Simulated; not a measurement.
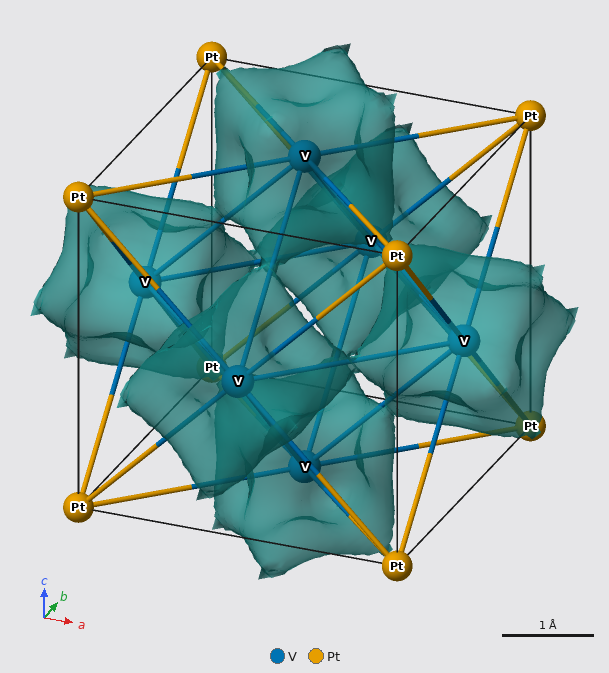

Figure 1: V₃Pt. Isosurfaces of the magnetisation density (up minus down) at +0.04 (teal) and −0.04 e/Å³ (pink), seen at an oblique angle. Sticks mark near contacts.

Space group Pm-3m; spin-polarised.

Theory: DFT r2SCAN, scalar-relativistic, plane waves, PAW.

The density is the valence pseudo-density of a PAW calculation; it isn't the true density close to the nuclei.

```
CELL_PARAMETERS angstrom
3.82188 0.00000 0.00000
0.00000 3.82188 0.00000
0.00000 0.00000 3.82188
ATOMIC_POSITIONS crystal
V 0.00000 0.50000 0.50000
V 0.50000 0.00000 0.50000
V 0.50000 0.50000 0.00000
Pt 0.00000 0.00000 0.00000
```

Question: Which atoms carry the moments, and with what signs?

Answer: The largest spin moments sit on V: +0.7 μB (×3) in one cell of 4 atoms, with smaller moments on other sites: Pt (up to +0.08 μB): parallel moments (a ferromagnetic arrangement) in this solution. The cell of the calculation (4 atoms) carries 2.3 μB of net spin moment. Only one sign reaches the isovalue.

Cost: a run of the r2SCAN cell relaxation behind this (4 atoms in its input) took 5.4 min (wall time) on one thread of Arm Neoverse V1, with a peak memory of 0.7 GiB. The host was shared with other jobs. The program was a development build.
